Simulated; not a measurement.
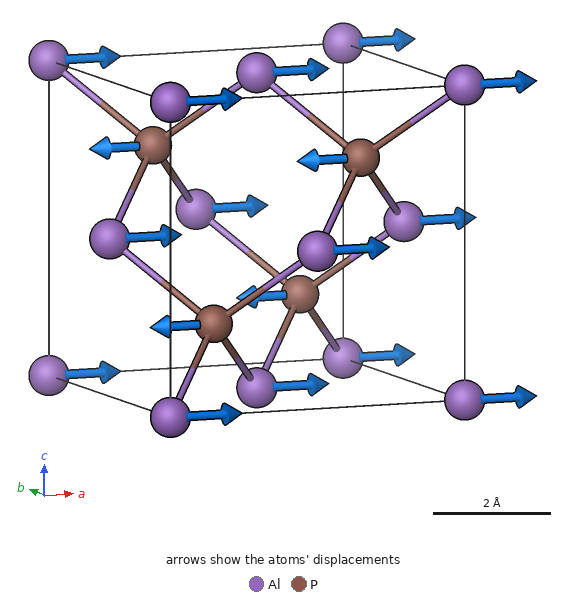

The lowest optical mode of crystalline AlP relaxed at 3 GPa, space group F-43m (No. 216), at the zone centre. The blue arrows give the relative displacements of the atoms. Style: ball-and-stick. Shown: the conventional cell (4 times the calculation's cell), slightly off an axis. Lengths and directions refer to the drawn axes.

Level of theory: DFT PBE, scalar-relativistic, plane waves, PAW.

Input
```yaml
crystal:
  lattice:
    - [0.0, 2.7231219392, 2.7231219392]
    - [2.7231219392, 0.0, 2.7231219392]
    - [2.7231219392, 2.7231219392, 0.0]
  atoms:
    - { symbol: Al, position: [0.0, 0.0, 0.0] }
    - { symbol: P, position: [0.75, 0.75, 0.75] }
basis:
  ecutwfc: 420
kpoints:
  mp_grid: { grid: [8, 8, 8] }
hamiltonian:
  xc: pbe
scf:
  occupations: { method: fixed }
output:
  eigenvalues: true
phonons:
  method: dfpt
  dielectric: true
  rigid_motions: translations
  eigenvectors: true
```

Launched with:
```bash
dft run input.yaml --threads 1 --pin off --max-ram 3072MiB --backend cpu --events-out ev --progress --plain --runs-dir out
```

Frequencies are those without the non-analytic (LO–TO) term.

### Is the structure stable against all modes at this point?

Yes: this softest mode has a real frequency, and so have all others here. That speaks for this wave vector alone: the rest of the zone isn't judged here. This is the T₂ mode (triply degenerate; one member of the set is drawn) at 444 cm⁻¹, the only optical level, infrared- and Raman-active by symmetry. The Al sublattice moves against the P sublattice, along a; the kinetic energy is shared as Al 53 %, P 47 %. Its infrared intensity is 24 (D/Å)²/amu for the set. The value is the transverse one; the longitudinal partner lies at 499 cm⁻¹.

The PBE phonon run behind this needed 10 s on one thread of AMD EPYC 9R45 (Zen 5), with a peak memory of 0.49 GiB. The host was shared, so the time is rough. The program was a development build.
